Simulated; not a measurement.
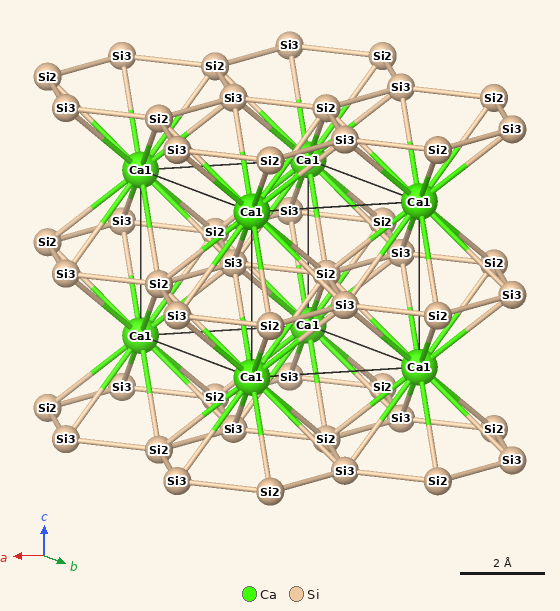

This is a symmetric starting cell of CaSi2. Style: ball-and-stick. Shown: the cell of the calculation, from a free direction.

These are results of DFT PBEsol, scalar-relativistic, plane waves, PAW, not measurements. (plane-wave cutoff 420 eV; k-point mesh 12 × 12 × 10; occupations gaussian; smearing width 0.1 eV; no spin polarisation)

Now this is done to it. A single atom, Ca1, is moved by 0.04 Å along +c. No relaxation follows. The starting cell wasn't computed here and needn't be at equilibrium, so the pressure needn't be due to the change alone.

The input:
```yaml
crystal:
  lattice:
    - [4.1027082805, 0.0, 0.0]
    - [-2.0513541402, 3.5530495952, 0.0]
    - [0.0, 0.0, 4.21125]
  atoms:
    - { symbol: Ca, position: [0.0, 0.0, 0.0106856634] }
    - { symbol: Si, position: [0.33333333, 0.66666667, 0.5] }
    - { symbol: Si, position: [0.66666667, 0.33333333, 0.5] }
basis:
  ecutwfc: 420
kpoints:
  mp_grid: { grid: [12, 12, 10] }
hamiltonian:
  xc: pbesol
scf:
  occupations: { method: gaussian, width: 0.1 }
output:
  forces: true
  stress: true
  eigenvalues: true
```

Launched with:
```bash
dft run input.yaml --threads 1 --pin off --max-ram 1331MiB --backend cpu --events-out ev --progress --plain --runs-dir out
```

Q: What is the effect?

A: Near-neighbour distances before and after: Ca–Si 3.169 → 3.140 to 3.199 Å. The space group (tolerance 0.01 Å) goes from P6/mmm (No. 191) to P6mm (No. 183). The pressure is −1.8 GPa (not all of it need come from the change, since the unchanged cell can be under pressure at this level too). The principal stresses (compression positive) are −1.0 GPa along c and −2.2 GPa across it. The largest force is 0.24 eV/Å, on Ca1, along −c. The forces mostly point back along the displacements (cosine −0.82).

Cost: the PBEsol single point behind this (3 atoms in its input) took 16 s on one thread (processor not recorded). The program was a development build.
